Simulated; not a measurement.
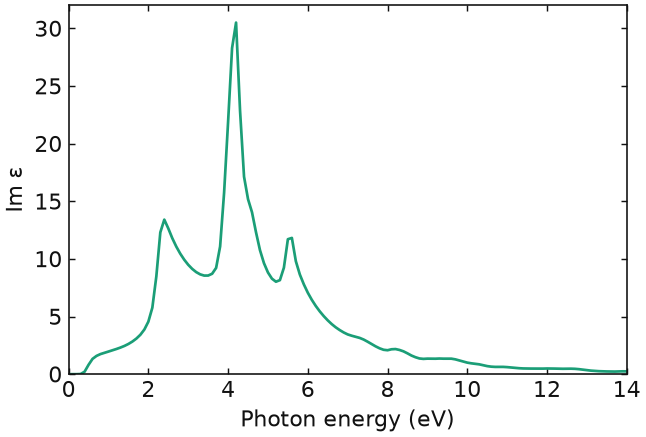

Imaginary part of the dielectric function from interband transitions, 18×18×18 mesh, 0.1 eV broadening.

Input of the run:

```
crystal:
  lattice:
    - [0.0, 2.9796445516, 2.9796445516]
    - [2.9796445516, 0.0, 2.9796445516]
    - [2.9796445516, 2.9796445516, 0.0]
  atoms:
    - { symbol: In, position: [0.0, 0.0, 0.0] }
    - { symbol: P, position: [0.75, 0.75, 0.75] }
basis:
  ecutwfc: 420
kpoints:
  mp_grid: { grid: [10, 10, 10] }
hamiltonian:
  xc: pbe
scf:
  occupations: { method: gaussian, width: 0.01 }
  n_extra_bands: 12
output:
  eigenvalues: true
  optics: { e_range: [0, 14], sigma: 0.1, nscf_kmesh: { grid: [18, 18, 18] } }
checkpoint:
  read: start.run
  write: ck
  compress: false
  write_wavefunctions: false
  write_every: 100000
```

Launched with:
```bash
dft run input.yaml --threads 1 --pin off --max-ram 3072MiB --backend cpu --events-out ev --progress --plain --runs-dir out
```

Q: Where does absorption set in?

A: The smallest direct gap is 0.44 eV; Im ε reaches a twentieth of its peak at about 0.7 eV.

Q: Where are the main peaks of Im ε?

A: The most prominent peaks of Im ε lie at 2.4 eV (13), 4.2 eV (31) and 5.6 eV (12).

Q: Is the response isotropic?

A: All three diagonal components agree, so the response is isotropic.

Q: Does it absorb visible light at this level?

A: It absorbs visible light at this level: direct transitions start below the visible range, in the infrared (semilocal gaps are too small, so the true onset lies higher).

Independent particles: no excitons or local fields.

Timing: the PBE single point behind this (2 atoms in its input) took 55 s (wall time) on one thread of Arm Neoverse V2, with a peak memory of 0.79 GiB. The host was shared, and the program was a development build.
